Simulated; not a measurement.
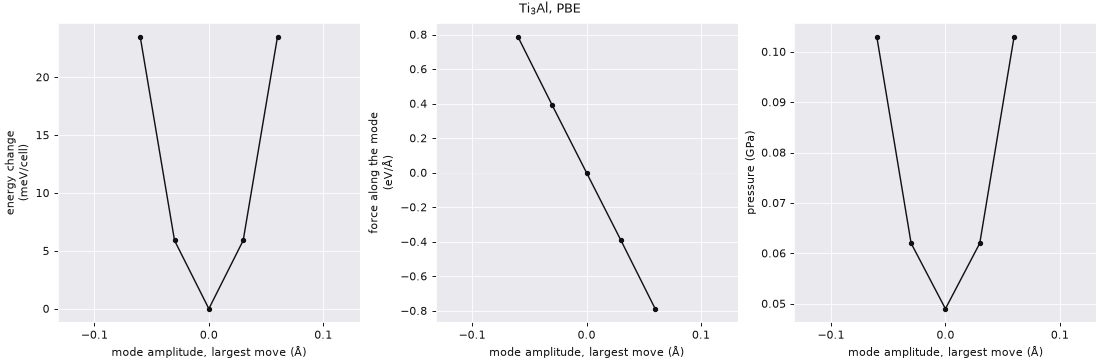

Plotted: energy change, force along the mode and pressure against mode amplitude for Ti₃Al, space group P6_3/mmc (No. 194).

The given structure:
```yaml
crystal:
  lattice:
    - [5.75534, 0.00000, 0.00000]
    - [-2.87767, 4.98427, 0.00000]
    - [0.00000, 0.00000, 4.65414]
  atoms:
    - { symbol: Ti, position: [0.83021, 0.16979, 0.25000] }
    - { symbol: Ti, position: [0.66042, 0.83021, 0.75000] }
    - { symbol: Ti, position: [0.83021, 0.66042, 0.25000] }
    - { symbol: Ti, position: [0.16979, 0.83021, 0.75000] }
    - { symbol: Ti, position: [0.33958, 0.16979, 0.25000] }
    - { symbol: Ti, position: [0.16979, 0.33958, 0.75000] }
    - { symbol: Al, position: [0.33333, 0.66667, 0.25000] }
    - { symbol: Al, position: [0.66667, 0.33333, 0.75000] }
```

Displacement pattern for amplitude 1 (x, y, z for each atom, in the order of the cell):
```tsv
atom	x	y	z
Ti1	0.00	0.00	-0.50
Ti2	0.00	0.00	0.50
Ti3	0.00	0.00	1.00
Ti4	0.00	0.00	0.50
Ti5	0.00	0.00	-0.50
Ti6	0.00	0.00	-1.00
Al7	0.00	0.00	0.00
Al8	0.00	0.00	0.00
```

Computed with an electronic-structure code: a normal mode of the cell frozen into a crystal at growing amplitude, by plane-wave density functional theory with PAW datasets, free energies less that of the undisturbed cell, pressure positive in compression; scalar-relativistic. Level: PBE, no spin polarisation.

- wave cutoff: 420 eV
- k mesh: 12×12×8
- occupations: Gaussian
- smearing width: 0.15 eV
- k shift: (0, 0, 0) (mesh steps)
- start: relaxed

The points at mode amplitude −0.09, −0.03, 0.06 and 0.12 follow from computed ones by symmetry.

The points at mode amplitude −0.120 Å, −0.090 Å, 0.090 Å, 0.105 Å and 0.120 Å are left out of the plot. What values does the calculation give there?

```tsv
mode amplitude, largest move (Å)	energy change (meV/cell)	force along the mode (eV/Å)	pressure (GPa)
-0.120	95.3	1.61	0.270
-0.090	53.2	1.19	0.172
0.090	53.2	-1.19	0.172
0.105	72.7	-1.40	0.217
0.120	95.3	-1.61	0.270
```

Timing: 6 of the runs behind this (PBE single point; inputs of 8 atoms) took 23 to 87 s of wall time each (median 73 s), on 2 threads of Intel Xeon at 2.7 GHz. Launch command: `dft run input.yaml --threads 2 --pin off --max-ram 5120MiB --backend cpu --events-out ev --progress --plain --runs-dir out`. The hosts were shared, and the program was a development build.
